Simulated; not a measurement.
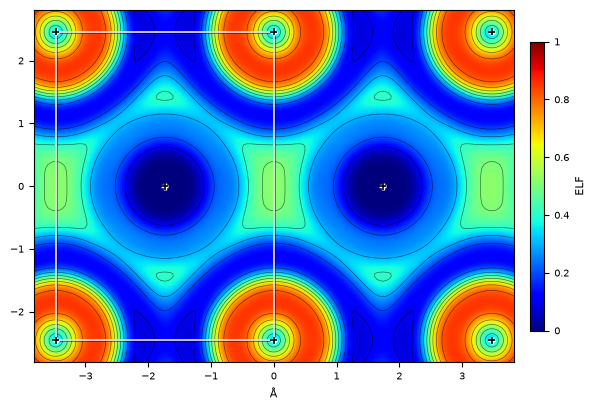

The electron localisation function on a plane through atoms (crosses mark nuclei in the plane).

These are results of DFT LDA, scalar-relativistic, plane waves, PAW, not measurements.

Candidates:
A. CuPd, a = 2.93 Å, b = 2.93 Å, c = 2.93 Å, α = 90.00°, β = 90.00°, γ = 90.00°. Space group Pm-3m; computed without spin polarisation.
B. YZn, a = 3.47 Å, b = 3.47 Å, c = 3.47 Å, α = 90.00°, β = 90.00°, γ = 90.00°. Space group Pm-3m; computed without spin polarisation.

### Which candidate gave the map?

Candidate B: YZn on the (011) plane of the conventional cell, which holds Y and Zn. Y–Zn (3.01 Å): the ELF is about 0.20 at the midpoint (no shared electron pair shows on this line).

Of two timed runs behind this (LDA cell relaxation), the shorter took 7.5 s of wall time and the longer 12 s, on one thread of AMD EPYC 9R14 (Zen 4) or Intel Xeon Platinum 8488C (Sapphire Rapids). Shared hosts; development build.
